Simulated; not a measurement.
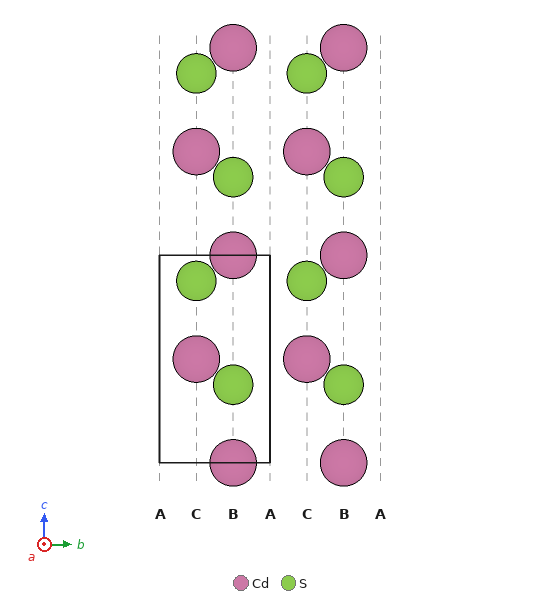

Projection along an edge of the hexagonal mesh, stacking direction c upwards. The dashed lines mark the three columns A (0, 0), B (1/3, 2/3) and C (2/3, 1/3). The sequence starts with the first layer at or above the cell's origin.

CdS (space group P6_3mc, No. 186). Coordinates: the end point of a relaxation with the program, DFT PBE, scalar-relativistic, plane waves, PAW.

Q: List the layers of one repeat.

A: Cd(B) – S(B) – Cd(C) – S(C) (four layers in 6.83 Å).

Q: How are the S layers alone stacked?

A: S layers alone: BC, the hexagonal close-packed type.

Q: Which positions between or in the S layers do the other atoms fill?

A: Cd: two tetrahedral sites, counted in one hexagonal cell.

Q: What short polytype symbol fits?

A: Polytype symbol 2H, the symbol of a tetrahedral polytype (number of double layers in the repeat and lattice).

Timing: the PBE cell relaxation behind this (8 atoms in its input) took 3.2 min (wall time) on one thread of Arm Neoverse V2, with a peak memory of 0.97 GiB. The host was shared, and the program was a development build.
